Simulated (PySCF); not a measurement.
**Run report: MgS, charges calculation**

- system: MgS (Fm-3m, 2 atoms in the cell)
- method: Kohn-Sham DFT of a periodic cell in Gaussian orbitals, PBE0(a), gth-dzvp/gth-pbe, no spin polarisation (PySCF 2.14.0)

The structure derives from an entry of the Crystallography Open Database. It belongs to a series of runs on one base structure; here: exact exchange share = 0.1.

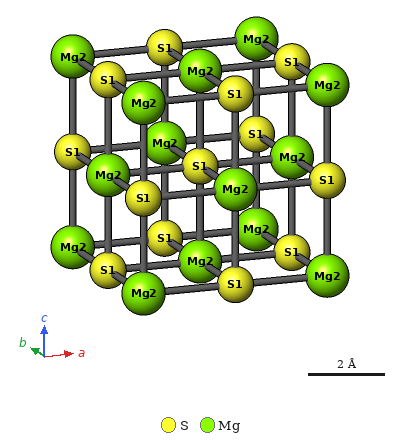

*The structure as given in the input (ball-and-stick view of the cell 4 times as large as that of the calculation, set on its symmetry axes, seen slightly off an axis; atoms are numbered from 1 in the order of the input). An atom can appear more than once, as a periodic image.*

The input:
```python
import json
import numpy as np
from pyscf.pbc import gto, scf, dft, df
from pyscf.pbc.tools import pyscf_ase
from ase.spacegroup import crystal

atoms = crystal(['S', 'Mg'], [[0.5, 0.0, 0.0], [0.0, 0.0, 0.0]],
                spacegroup=225, setting=1, cellpar=[5.2033, 5.2033, 5.2033, 90.0, 90.0, 90.0], primitive_cell=True)  # Fm-3m: S 4b, Mg 4a
cell = pyscf_ase.cell_from_ase(atoms)
cell.basis = 'gth-dzvp'
cell.pseudo = 'gth-pbe'
cell.ke_cutoff = 400  # hartree
cell.exp_to_discard = 0.02
cell.precision = 1e-08
cell.max_memory = 5880  # MB
cell.verbose = 4
cell.build()

res = {}
kpts = cell.make_kpts([3, 3, 3])
mf = dft.KRKS(cell, kpts, xc='0.1*HF + 0.9*GGA_X_PBE, GGA_C_PBE', exxdiv='ewald')
mf = mf.density_fit()
mf.with_df._cderi = 'cderi.h5'  # three-centre integrals saved by an earlier run on this cell, basis and mesh
mf.conv_tol = 1e-07
mf.max_cycle = 60

mf.kernel()
res.update(converged=bool(mf.converged), e_tot=mf.e_tot, nelec=cell.nelectron, nao=cell.nao, mesh=list(map(int, cell.mesh)), a=cell.lattice_vectors().tolist(), coords=cell.atom_coords().tolist(),
           mo_energy=[np.real(x).tolist() for x in mf.mo_energy], mo_occ=[np.real(x).tolist() for x in mf.mo_occ])
res.update(kpts=cell.get_scaled_kpts(kpts).tolist())
res['parts'] = {k: float(np.real(v)) for k, v in mf.scf_summary.items() if np.isscalar(v)}
json.dump(res, open('results.json', 'w'))
if not mf.converged:
    raise SystemExit('SCF not converged')

print('levels (eV)')
for i, kp in enumerate(res['kpts'][:40]):
    print('k %7.4f %7.4f %7.4f  ' % tuple(kp), ' '.join('%.3f' % (x * 27.211386) for x in res['mo_energy'][i][:13]))

# Mulliken populations
dm, s = np.asarray(mf.make_rdm1()), np.asarray(mf.get_ovlp())
sites = cell.aoslice_by_atom()[:, 2:]
tot = np.einsum('kij,kji->i', dm, s).real / len(kpts)
res['mulliken'] = [cell.atom_charge(i) - tot[a0:a1].sum() for i, (a0, a1) in enumerate(sites)]
print('Mulliken charges', np.round(res['mulliken'], 5))
res['meta_lowdin'] = mf.mulliken_meta()[1].tolist()
res['done'] = True
json.dump(res, open('results.json', 'w'))
```

Launch command:
```bash
OMP_NUM_THREADS=4 python -u run.py > log
```

Output:
```
Discarded 0 diffused primitive functions, 0 contracted functions

PySCF version 2.14.0

[INPUT] verbose = 4
[INPUT] num. atoms = 2
[INPUT] num. electrons = 16
[INPUT] charge = 0
[INPUT] spin (= nelec alpha-beta = 2S) = 0
[INPUT] symmetry False subgroup None
[INPUT] Mole.unit = angstrom
[INPUT] Symbol           X                Y                Z      unit          X                Y                Z       unit  Magmom
[INPUT]  1 S      2.601650000000   2.601650000000   2.601650000000 AA    4.916405971975   4.916405971975   4.916405971975 Bohr   0.0
[INPUT]  2 Mg     0.000000000000   0.000000000000   0.000000000000 AA    0.000000000000   0.000000000000   0.000000000000 Bohr   0.0

nuclear repulsion = -38.3567382637341
number of shells = 6
number of NR pGTOs = 50
number of NR cGTOs = 27
basis = gth-dzvp
ecp = {}
lattice vectors  a1 [0.000000000, 4.916405972, 4.916405972]
                 a2 [4.916405972, 0.000000000, 4.916405972]
                 a3 [4.916405972, 4.916405972, 0.000000000]
dimension = 3
low_dim_ft_type = None
Cell volume = 237.669
exp_to_discard = 0.02
rcut = 27.271210865828568 (nimgs = [5 5 5])
precision = 1e-08
pseudo = gth-pbe
ke_cutoff = 400
    = [65 65 65] mesh (274625 PWs)

******** <class 'pyscf.pbc.dft.krks.KRKS'> ********
method = KRKS
initial guess = minao
damping factor = 0
level_shift factor = 0
DIIS = <class 'pyscf.scf.diis.CDIIS'>
diis_start_cycle = 1
diis_space = 8
diis_damp = 0
SCF conv_tol = 1e-07
SCF conv_tol_grad = None
SCF max_cycles = 60
direct_scf = True
direct_scf_tol = 1e-13

******** PBC SCF flags ********
N kpts = 27
Exchange divergence treatment (exxdiv) = ewald
    madelung (= occupied orbital energy shift) = 0.15542729452670756
    Total energy shift due to Ewald probe charge = -1/2 * Nelec*madelung = -1.24341835621
DF object = <pyscf.pbc.df.df.GDF object>
XC functionals = 0.1*HF + 0.9*GGA_X_PBE, GGA_C_PBE
small_rho_cutoff = 0
radial grids:
    Treutler-Ahlrichs [JCP 102, 346 (1995); DOI:10.1063/1.469408] (M4) radial grids

becke partition: Becke, JCP 88, 2547 (1988); DOI:10.1063/1.454033
pruning grids: <function nwchem_prune>
grids dens level: 3
symmetrized grids: False
atomic radii adjust function: <function treutler_atomic_radii_adjust>
Set gradient conv threshold to 0.000316228

******** <class 'pyscf.pbc.df.rsdf_builder._RSNucBuilder'> ********
mesh = [11 11 11] (1331 PWs)
ke_cutoff = 10.208085031351267
omega = 0.4050861899678792
exclude_d_aux = False
exclude_dd_block = True
j2c_eig_always = False
has_long_range = True
tot grids = 37428
cell vol = 237.669366  sum(weights) = 237.813994
nelec by numeric integration = 16.00122362144482
init E= -73.8512775680118
  HOMO = 0.192152456011  LUMO = 0.343927613487  gap/eV = 4.13001
nelec by numeric integration = 16.00075940535661
cycle= 1 E= -73.5772597459431  delta_E= 0.274  |g|=    1  |ddm|= 14.4
  HOMO = 0.249467370706  LUMO = 0.391567299127  gap/eV = 3.86674
nelec by numeric integration = 16.000959605511852
cycle= 2 E= -73.5822510316996  delta_E= -0.00499  |g|= 0.774  |ddm|= 5.36
  HOMO = 0.219569727413  LUMO = 0.379486271901  gap/eV = 4.35155
nelec by numeric integration = 16.000860981532874
cycle= 3 E= -73.5903914028395  delta_E= -0.00814  |g|= 0.0157  |ddm|= 2.29
  HOMO = 0.220025295721  LUMO = 0.379744765511  gap/eV = 4.34619
nelec by numeric integration = 16.00086285233577
cycle= 4 E= -73.5903946304649  delta_E= -3.23e-06  |g|= 0.000865  |ddm|= 0.0518
  HOMO = 0.220028036013  LUMO = 0.379738353493  gap/eV = 4.34594
nelec by numeric integration = 16.000862882638316
cycle= 5 E= -73.5903946364003  delta_E= -5.94e-09  |g|= 1.52e-05  |ddm|= 0.00481
  HOMO = 0.220027547321  LUMO = 0.379738559209  gap/eV = 4.34596
```

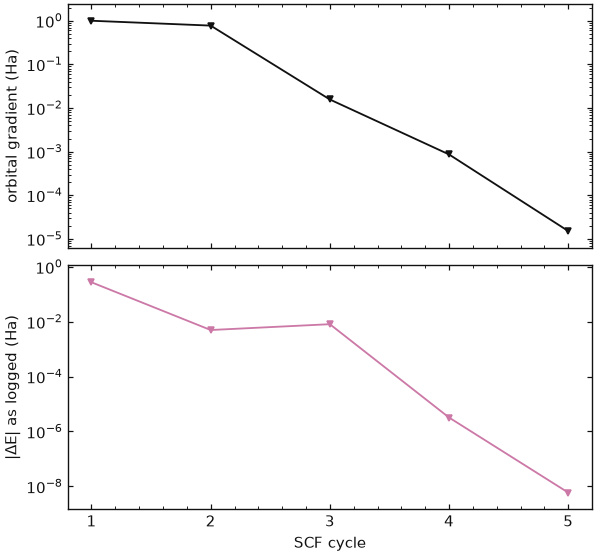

*Convergence of the self-consistent field: orbital gradient and size of the energy change against the SCF cycle.*

The residual falls at every step.

```
nelec by numeric integration = 16.00086288014043
Extra cycle  E= -73.590394636403  delta_E= -2.69e-12  |g|= 1.16e-05  |ddm|= 9.76e-05
converged SCF energy = -73.590394636403
levels (eV)
k  0.0000  0.0000  0.0000   -71.703 -37.547 -37.547 -37.547 -7.208 5.987 5.987 5.987 10.333 15.069 15.069 15.069 17.723
k  0.0000  0.0000  0.3333   -71.706 -37.553 -37.549 -37.549 -6.226 1.941 5.517 5.517 11.524 14.284 14.284 16.403 19.630
k  0.0000  0.0000  0.6667   -71.706 -37.553 -37.549 -37.549 -6.226 1.941 5.517 5.517 11.524 14.284 14.284 16.403 19.630
k -0.0000  0.3333  0.0000   -71.706 -37.553 -37.549 -37.549 -6.226 1.941 5.517 5.517 11.524 14.284 14.284 16.403 19.630
k -0.0000  0.3333  0.3333   -71.703 -37.553 -37.550 -37.550 -5.949 2.430 4.582 4.582 10.606 12.035 16.600 18.501 18.501
k -0.0000  0.3333  0.6667   -71.705 -37.552 -37.552 -37.550 -5.469 2.166 2.542 4.798 11.148 14.759 15.986 16.185 19.618
k -0.0000  0.6667  0.0000   -71.706 -37.553 -37.549 -37.549 -6.226 1.941 5.517 5.517 11.524 14.284 14.284 16.403 19.630
k -0.0000  0.6667  0.3333   -71.705 -37.552 -37.552 -37.550 -5.469 2.166 2.542 4.798 11.148 14.759 15.986 16.185 19.618
k -0.0000  0.6667  0.6667   -71.703 -37.553 -37.550 -37.550 -5.949 2.430 4.582 4.582 10.606 12.035 16.600 18.501 18.501
k  0.3333 -0.0000 -0.0000   -71.706 -37.553 -37.549 -37.549 -6.226 1.941 5.517 5.517 11.524 14.284 14.284 16.403 19.630
k  0.3333 -0.0000  0.3333   -71.703 -37.553 -37.550 -37.550 -5.949 2.430 4.582 4.582 10.606 12.035 16.600 18.501 18.501
k  0.3333 -0.0000  0.6667   -71.705 -37.552 -37.552 -37.550 -5.469 2.166 2.542 4.798 11.148 14.759 15.986 16.185 19.618
k  0.3333  0.3333 -0.0000   -71.703 -37.553 -37.550 -37.550 -5.949 2.430 4.582 4.582 10.606 12.035 16.600 18.501 18.501
k  0.3333  0.3333  0.3333   -71.706 -37.553 -37.549 -37.549 -6.226 1.941 5.517 5.517 11.524 14.284 14.284 16.403 19.631
k  0.3333  0.3333  0.6667   -71.705 -37.552 -37.552 -37.550 -5.469 2.166 2.542 4.799 11.148 14.759 15.986 16.185 19.618
k  0.3333  0.6667 -0.0000   -71.705 -37.552 -37.552 -37.550 -5.469 2.166 2.542 4.798 11.148 14.759 15.986 16.185 19.618
k  0.3333  0.6667  0.3333   -71.705 -37.552 -37.552 -37.550 -5.469 2.166 2.542 4.799 11.148 14.759 15.986 16.185 19.618
k  0.3333  0.6667  0.6667   -71.705 -37.552 -37.552 -37.550 -5.469 2.166 2.542 4.799 11.148 14.759 15.986 16.185 19.618
k  0.6667 -0.0000 -0.0000   -71.706 -37.553 -37.549 -37.549 -6.226 1.941 5.517 5.517 11.524 14.284 14.284 16.403 19.630
k  0.6667 -0.0000  0.3333   -71.705 -37.552 -37.552 -37.550 -5.469 2.166 2.542 4.798 11.148 14.759 15.986 16.185 19.618
k  0.6667 -0.0000  0.6667   -71.703 -37.553 -37.550 -37.550 -5.949 2.430 4.582 4.582 10.606 12.035 16.600 18.501 18.501
k  0.6667  0.3333 -0.0000   -71.705 -37.552 -37.552 -37.550 -5.469 2.166 2.542 4.798 11.148 14.759 15.986 16.185 19.618
k  0.6667  0.3333  0.3333   -71.705 -37.552 -37.552 -37.550 -5.469 2.166 2.542 4.799 11.148 14.759 15.986 16.185 19.618
k  0.6667  0.3333  0.6667   -71.705 -37.552 -37.552 -37.550 -5.469 2.166 2.542 4.799 11.148 14.759 15.986 16.185 19.618
k  0.6667  0.6667 -0.0000   -71.703 -37.553 -37.550 -37.550 -5.949 2.430 4.582 4.582 10.606 12.035 16.600 18.501 18.501
k  0.6667  0.6667  0.3333   -71.705 -37.552 -37.552 -37.550 -5.469 2.166 2.542 4.799 11.148 14.759 15.986 16.185 19.618
k  0.6667  0.6667  0.6667   -71.706 -37.553 -37.549 -37.549 -6.226 1.941 5.517 5.517 11.524 14.284 14.284 16.403 19.631
Mulliken charges [-0.00384  0.00384]
 ** Mulliken pop on meta-lowdin orthogonal AOs **
 ** Mulliken pop  **
pop of  0 S 3s            1.83255
pop of  0 S 4s            0.00136
pop of  0 S 3px           1.81797
pop of  0 S 3py           1.81797
pop of  0 S 3pz           1.81797
pop of  0 S 4px           0.01041
pop of  0 S 4py           0.01041
pop of  0 S 4pz           0.01041
pop of  0 S 3dxy          0.00157
pop of  0 S 3dyz          0.00157
pop of  0 S 3dz^2         0.00092
pop of  0 S 3dxz          0.00157
pop of  0 S 3dx2-y2       0.00092
pop of  1 Mg 2s           1.99982
pop of  1 Mg 3s           0.59578
pop of  1 Mg 4s           0.00001
pop of  1 Mg 2px          1.99997
pop of  1 Mg 2py          1.99997
pop of  1 Mg 2pz          1.99997
pop of  1 Mg 3px          0.01798
pop of  1 Mg 3py          0.01798
pop of  1 Mg 3pz          0.01798
pop of  1 Mg 3dxy         0.00332
pop of  1 Mg 3dyz         0.00332
pop of  1 Mg 3dz^2        0.00751
pop of  1 Mg 3dxz         0.00332
pop of  1 Mg 3dx2-y2      0.00751
 ** Mulliken atomic charges  **
charge of    0S =     -1.32556
charge of    1Mg =      1.32556
```

Key numbers:

- outcome: converged
- space group (tolerance 0.01 Å): Fm-3m (225)
- electrons treated: 16
- free energy: −2002.4967 eV
- total energy: −2002.4967 eV
- Fermi energy: 5.987 eV
- gap on the k-point mesh: 4.35 eV
- hardware: 4 threads of Intel Xeon (Granite Rapids), 64 GiB of memory available, shared host
- wall time: 21 s (CPU time 89 s)
- peak memory: 1.8 GiB

Notes:

Points of doubt noted for this run: mesh coarse for exact exchange. The mesh needn't hold the band edges, so the true gap of this method can differ. The k-point mesh may be coarse for a cell of this size, so the results may not be converged.
